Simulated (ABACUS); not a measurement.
Run report: Ge, geometry relaxation (part 2 of 2)

The same run, continued: Ge (Fd-3m, 2 atoms in the cell); Kohn-Sham DFT of a periodic cell, SCAN, SG15 ONCV 1.2 PBE, no spin polarisation (ABACUS 3.10.1); cutoff 1238.12 eV, 5×5×5 k-mesh, fermi-dirac of 0.05 eV. The structure derives from an entry of the Crystallography Open Database.

Geometry of the input (Å; fractional positions):
```
0.0000  2.8289  2.8289
2.8289  0.0000  2.8289
2.8289  2.8289  0.0000
Ge 0.7500  0.7500  0.7500
Ge 0.5000  0.5000  0.5000
```

Log, continued
```
----------------------------------------------------------
 E_KohnSham     -281.5279977995      -3830.3849166051
 E_Harris       -281.5254870353      -3830.3507559051
 E_Fermi        0.7929214190         10.7882493651
----------------------------------------------------------

 PW ALGORITHM --------------- ION=   1  ELEC=   7--------------------------------

 Density error is 8.39910662999e-09
                          Error Threshold = 5.55387409261e-10
----------------------------------------------------------
     Energy           Rydberg                 eV
----------------------------------------------------------
 E_KohnSham     -281.5279981102      -3830.3849208317
 E_KS(sigma->0) -281.5279397510      -3830.3841268136
 E_Harris       -281.5287231761      -3830.3947858597
 E_band         -16.6521979213       -226.5647759540
 E_one_elec     -129.7463585823      -1765.2897714710
 E_Hartree      78.9681009605        1074.4161333020
 E_xc           -33.2488655668       -452.3740237448
 E_Ewald        -197.5007582031      -2687.1356708818
 E_entropy(-TS) -0.0001167185        -0.0015880362
 E_descf        0.0000000000         0.0000000000
 E_exx          0.0000000000         0.0000000000
 E_Fermi        0.7929887609         10.7891655988
----------------------------------------------------------

 charge density convergence is achieved
 final etot is -3830.3849208 eV
 EFERMI = 10.789165599 eV

 STATE ENERGY(eV) AND OCCUPATIONS    NSPIN == 1
[... levels at 3 further k points ...]

------------------------------------------------------------------------------------------
 TOTAL-FORCE (eV/Angstrom)
------------------------------------------------------------------------------------------
                       Ge1         0.0000000000         0.0000000000         0.0000000000
                       Ge2         0.0000000000         0.0000000000         0.0000000000
------------------------------------------------------------------------------------------

----------------------------------------------------------------
 TOTAL-STRESS (KBAR)
----------------------------------------------------------------
       -29.0120216331        -0.0000000000         0.0000000000
        -0.0000000000       -29.0120216331         0.0000000000
        -0.0000000000         0.0000000000       -29.0120216331
----------------------------------------------------------------
 TOTAL-PRESSURE: -29.012022 KBAR

 Largest gradient in force is 0.000000 eV/A.
 Threshold is 0.020000 eV/A.

 Largest gradient in stress is 29.012022 kbar.
 Threshold is 0.200000 kbar.

 Relaxation is not converged yet!
CARTESIAN COORDINATES ( UNIT =       1.889726124600 Bohr ).
    atom                   x                   y                   z     mag                  vx                  vy                  vz
tauc_Ge1            4.1563878646        4.1563878646        4.1563878646  0.0000        0.0000000000        0.0000000000        0.0000000000
tauc_Ge2            2.7709252431        2.7709252431        2.7709252431  0.0000        0.0000000000        0.0000000000        0.0000000000

                          Volume (Bohr^3) = 287.144845
                             Volume (A^3) = 42.550425

 Lattice vectors: (Cartesian coordinate: in unit of a_0)
            +0.000000           +2.770925           +2.770925
            +2.770925           +0.000000           +2.770925
            +2.770925           +2.770925           +0.000000
 Reciprocal vectors: (Cartesian coordinate: in unit of 2 pi/a_0)
            -0.180445           +0.180445           +0.180445
            +0.180445           -0.180445           +0.180445
            +0.180445           +0.180445           -0.180445

 -------------------------------------------
 STEP OF RELAXATION : 2
 -------------------------------------------

[... set-up of the moved cell ...]

 PW ALGORITHM --------------- ION=   2  ELEC=   1--------------------------------
 Notice: Threshold on eigenvalues was too large.
 hsover_error=0.280000 > DRHO=0.000766
 Origin diag ethr = 0.010000
 New diag ethr = 0.000003

 Density error is 0.000538882534
                          Error Threshold = 0.000002733961
----------------------------------------------------------
     Energy           Rydberg                 eV
----------------------------------------------------------
 E_KohnSham     -281.5204691761      -3830.2824844282
 E_Harris       -281.0199541176      -3823.4726276973
 E_Fermi        0.8694159907         11.8290114052
----------------------------------------------------------

[... 4 further cycles ...]
 PW ALGORITHM --------------- ION=   2  ELEC=   6--------------------------------

 Density error is 0.000000009927
                          Error Threshold = 0.000000000644
----------------------------------------------------------
     Energy           Rydberg                 eV
----------------------------------------------------------
 E_KohnSham     -281.5288378620      -3830.3963462416
 E_KS(sigma->0) -281.5288341329      -3830.3962955040
 E_Harris       -281.5287402178      -3830.3950177236
 E_band         -14.8420661955       -201.9366703524
 E_one_elec     -123.2422787148      -1676.7972250248
 E_Hartree      76.6808683156        1043.2967366792
 E_xc           -33.3337341852       -453.5287205368
 E_Ewald        -201.6336858193      -2743.3670358842
 E_entropy(-TS) -0.0000074583        -0.0001014751
 E_descf        0.0000000000         0.0000000000
 E_exx          0.0000000000         0.0000000000
 E_Fermi        0.8824869051         12.0068503193
----------------------------------------------------------

 charge density convergence is achieved
 final etot is -3830.39634624156 eV
 EFERMI = 12.00685031932 eV

 STATE ENERGY(eV) AND OCCUPATIONS    NSPIN == 1
[... levels at 3 further k points ...]

------------------------------------------------------------------------------------------
 TOTAL-FORCE (eV/Angstrom)
------------------------------------------------------------------------------------------
                       Ge1         0.0000000000         0.0000000000         0.0000000000
                       Ge2         0.0000000000         0.0000000000         0.0000000000
------------------------------------------------------------------------------------------

----------------------------------------------------------------
 TOTAL-STRESS (KBAR)
----------------------------------------------------------------
        20.1077178827         0.0000000000        -0.0000000000
         0.0000000000        20.1077178827        -0.0000000000
         0.0000000000        -0.0000000000        20.1077178827
----------------------------------------------------------------
 TOTAL-PRESSURE: 20.107718 KBAR

 Largest gradient in force is 0.000000 eV/A.
 Threshold is 0.020000 eV/A.

 Largest gradient in stress is 20.107718 kbar.
 Threshold is 0.200000 kbar.

 Relaxation is not converged yet!
CARTESIAN COORDINATES ( UNIT =       1.889726124600 Bohr ).
    atom                   x                   y                   z     mag                  vx                  vy                  vz
tauc_Ge1            4.1869292143        4.1869292143        4.1869292143  0.0000        0.0000000000        0.0000000000        0.0000000000
tauc_Ge2            2.7912861429        2.7912861429        2.7912861429  0.0000        0.0000000000        0.0000000000        0.0000000000

                          Volume (Bohr^3) = 293.521336
                             Volume (A^3) = 43.495322

 Lattice vectors: (Cartesian coordinate: in unit of a_0)
            +0.000000           +2.791286           +2.791286
            +2.791286           -0.000000           +2.791286
            +2.791286           +2.791286           -0.000000
 Reciprocal vectors: (Cartesian coordinate: in unit of 2 pi/a_0)
            -0.179129           +0.179129           +0.179129
            +0.179129           -0.179129           +0.179129
            +0.179129           +0.179129           -0.179129

 -------------------------------------------
 STEP OF RELAXATION : 3
 -------------------------------------------

[... set-up of the moved cell ...]

 PW ALGORITHM --------------- ION=   3  ELEC=   1--------------------------------
 Notice: Threshold on eigenvalues was too large.
 hsover_error=0.280000 > DRHO=0.000278
 Origin diag ethr = 0.010000
 New diag ethr = 0.000001

 Density error is 0.000221258750
                          Error Threshold = 0.000000991928
----------------------------------------------------------
     Energy           Rydberg                 eV
----------------------------------------------------------
 E_KohnSham     -281.5285081395      -3830.3918601362
 E_Harris       -281.7028517892      -3832.7639271832
 E_Fermi        0.8575243538         11.6672173857
----------------------------------------------------------

[... 3 further cycles ...]
 PW ALGORITHM --------------- ION=   3  ELEC=   5--------------------------------

 Density error is 0.000000001735
                          Error Threshold = 0.000000000106
----------------------------------------------------------
     Energy           Rydberg                 eV
----------------------------------------------------------
 E_KohnSham     -281.5292626178      -3830.4021253401
 E_KS(sigma->0) -281.5292546766      -3830.4020172948
 E_Harris       -281.5289737623      -3830.3981952597
 E_band         -15.4944718545       -210.8131047213
 E_one_elec     -125.5513946985      -1708.2143597472
 E_Hartree      77.4877984750        1054.2755847355
 E_xc           -33.3027717220       -453.1074546131
 E_Ewald        -200.1628787898      -2723.3556796248
 E_entropy(-TS) -0.0000158824        -0.0002160906
 E_descf        0.0000000000         0.0000000000
 E_exx          0.0000000000         0.0000000000
 E_Fermi        0.8521359517         11.5939044142
----------------------------------------------------------

 charge density convergence is achieved
 final etot is -3830.40212534009 eV
 EFERMI = 11.59390441415 eV

 STATE ENERGY(eV) AND OCCUPATIONS    NSPIN == 1
 1/3 kpoint (Cartesian) = 0.00000 0.00000 0.00000 (4477 pws)
       1     -12.895322       0.016000
       2     -12.895322       0.016000
       3     -12.895322       0.016000
       4     -12.814505       0.016000
       5     -12.814505       0.016000
       6     -12.565520       0.016000
       7     -12.565520       0.016000
       8     -12.565520       0.016000
       9     -12.513826       0.016000
      10     -12.513826       0.016000
      11      -2.162915       0.016000
      12      11.346154       0.015888
      13      11.346154       0.015888
      14      11.346154       0.015888
      15      11.839368       0.000117
      16      14.101857       0.000000
      17      14.101857       0.000000
      18      14.101857       0.000000

 2/3 kpoint (Cartesian) = 0.03583 0.03583 0.03583 (4492 pws)
       1     -12.911497       0.128000
       2     -12.911497       0.128000
       3     -12.887308       0.128000
       4     -12.788016       0.128000
       5     -12.788016       0.128000
       6     -12.576731       0.128000
       7     -12.576731       0.128000
       8     -12.575687       0.128000
       9     -12.507382       0.128000
      10     -12.507382       0.128000
      11      -1.645098       0.128000
      12       7.433025       0.128000
      13      10.615418       0.128000
      14      10.615418       0.128000
      15      12.504613       0.000000
      16      15.042745       0.000000
      17      15.042745       0.000000
      18      16.562216       0.000000

 3/3 kpoint (Cartesian) = 0.07165 0.07165 0.07165 (4500 pws)
       1     -12.923880       0.128000
       2     -12.923880       0.128000
       3     -12.873888       0.128000
       4     -12.764100       0.128000
       5     -12.764100       0.128000
       6     -12.592783       0.128000
       7     -12.580568       0.128000
       8     -12.580568       0.128000
       9     -12.506092       0.128000
      10     -12.506092       0.128000
      11      -0.311287       0.128000
      12       4.013035       0.128000
      13       9.908592       0.128000
      14       9.908592       0.128000
      15      11.913085       0.000216
      16      15.443059       0.000000
      17      15.443059       0.000000
      18      19.150055       0.000000

------------------------------------------------------------------------------------------
 TOTAL-FORCE (eV/Angstrom)
------------------------------------------------------------------------------------------
                       Ge1         0.0000000000         0.0000000000         0.0000000000
                       Ge2         0.0000000000         0.0000000000         0.0000000000
------------------------------------------------------------------------------------------

----------------------------------------------------------------
 TOTAL-STRESS (KBAR)
----------------------------------------------------------------
         0.1304555156        -0.0000000000        -0.0000000000
        -0.0000000000         0.1304555156         0.0000000000
         0.0000000000         0.0000000000         0.1304555156
----------------------------------------------------------------
 TOTAL-PRESSURE: 0.130456 KBAR

 Largest gradient in force is 0.000000 eV/A.
 Threshold is 0.020000 eV/A.

 Largest gradient in stress is 0.130456 kbar.
 Threshold is 0.200000 kbar.

 Relaxation is converged!

 --------------------------------------------
 !FINAL_ETOT_IS -3830.4021253400869682 eV
 --------------------------------------------
```

Trajectory as extended XYZ (Å, eV, eV/Å), 3 frames, from step=0 to step=2
```
2
Lattice="0.0000 2.8289 2.8289 2.8289 0.0000 2.8289 2.8289 2.8289 0.0000" Properties=species:S:1:pos:R:3:forces:R:3 step=0 energy=-3830.38492 pressure_GPa=-2.90
Ge    4.2434    4.2434    4.2434    0.0000   0.0000   0.0000
Ge    2.8289    2.8289    2.8289    0.0000   0.0000   0.0000
2
Lattice="0.0000 2.7709 2.7709 2.7709 0.0000 2.7709 2.7709 2.7709 0.0000" Properties=species:S:1:pos:R:3:forces:R:3 step=1 energy=-3830.39635 pressure_GPa=2.01
Ge    4.1564    4.1564    4.1564    0.0000   0.0000   0.0000
Ge    2.7709    2.7709    2.7709    0.0000   0.0000   0.0000
2
Lattice="0.0000 2.7913 2.7913 2.7913 -0.0000 2.7913 2.7913 2.7913 -0.0000" Properties=species:S:1:pos:R:3:forces:R:3 step=2 energy=-3830.40213 pressure_GPa=0.01
Ge    4.1869    4.1869    4.1869    0.0000   0.0000   0.0000
Ge    2.7913    2.7913    2.7913    0.0000   0.0000   0.0000
```

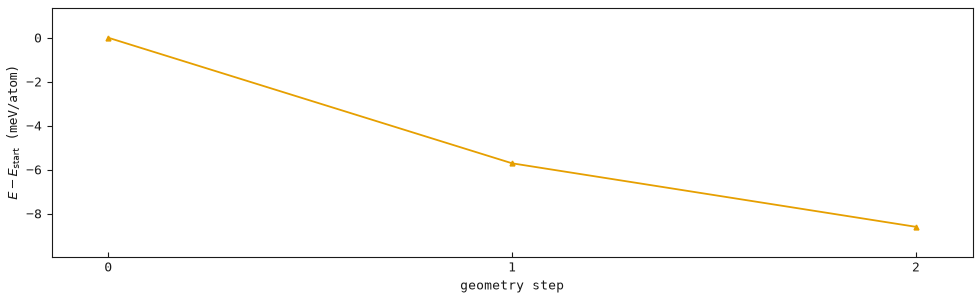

*Progress of the relaxation, step by step (steps are counted from 0).*

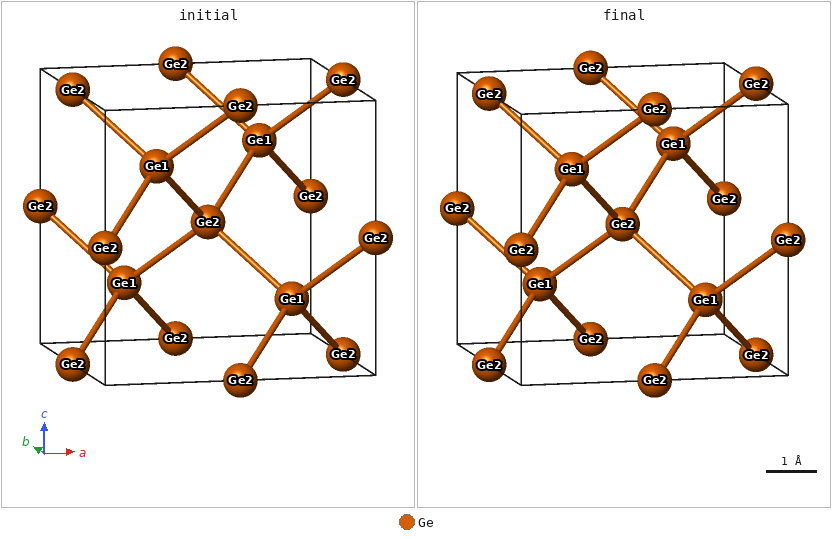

*Before (left) and after (right) the relaxation, at one scale (ball-and-stick view of the cell 4 times as large as that of the calculation, set on its symmetry axes, seen slightly off an axis).*

No atom moves by more than 0.005 Å relative to the cell. The volume changes by −3.9 %, with a = b = c 5.658 → 5.583 Å (−1.3 %). Distances before and after: Ge1–Ge2 2.450 → 2.417 Å. The space group stays Fd-3m (No. 227). After 2 geometry steps the energy has fallen by 8.6 meV per atom. All forces vanish by symmetry, so only the cell relaxes. Pressure: −2.90 GPa at the start and 0.01 GPa at the end. (Atoms are counted from 1 in the order of the input.)

Command: `OMP_NUM_THREADS=1 mpirun -np 4 abacus > log`.
